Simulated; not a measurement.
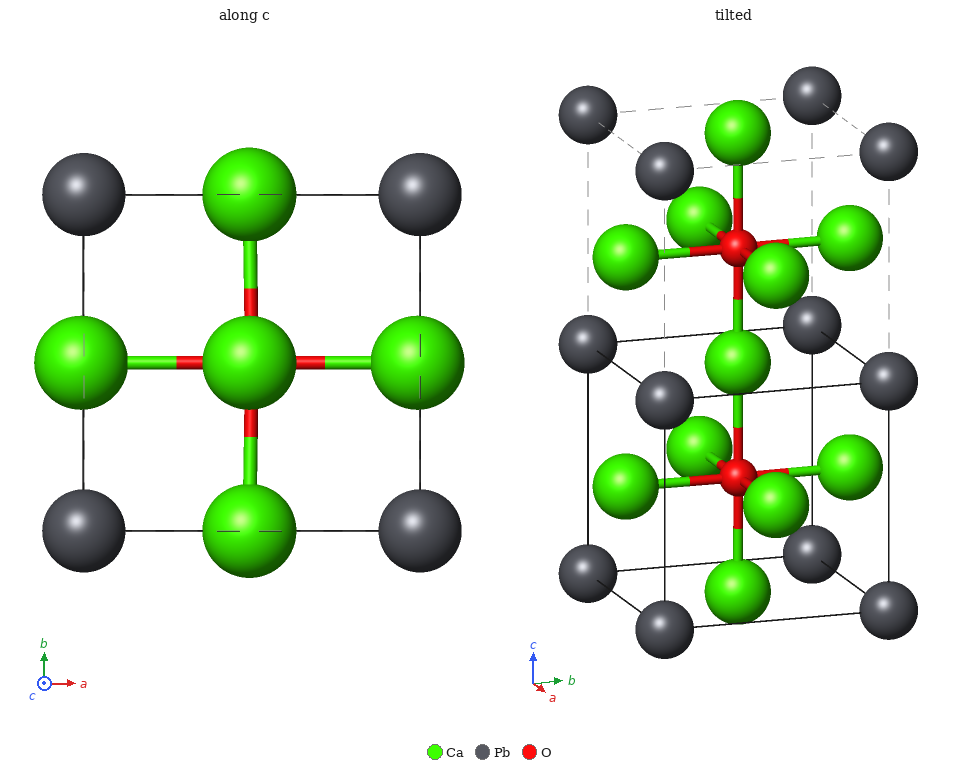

View along the c axis and slightly off an axis, drawn as a ball-and-stick model. Solid lines give the unit cell, repeated here 1×1×2 times.

Ca₃PbO, a = 4.85 Å, b = 4.85 Å, c = 4.85 Å, α = 90.00°, β = 90.00°, γ = 90.00°.

The numbers come from an electronic-structure code, DFT PBEsol, scalar-relativistic, plane waves, PAW, using plane waves to 420 eV, k-point mesh 10×10×10, Gaussian smearing of 0.15 eV, no spin polarisation.

Predict the gap.

A metal: bands cross the Fermi level.

What is the computed pressure?

The computed pressure is -1.6 GPa (stretched: it would shrink).

Provenance: a structure as deposited in the Crystallography Open Database. The cell was then strained or its atoms displaced on purpose. It was run through an electronic-structure code as a DFT input.

The PBEsol single point behind this (5 atoms in its input) needed 49 s of wall time on one thread of Arm Neoverse V2, with a peak memory of 0.55 GiB. The host was shared, and the program was a development build.
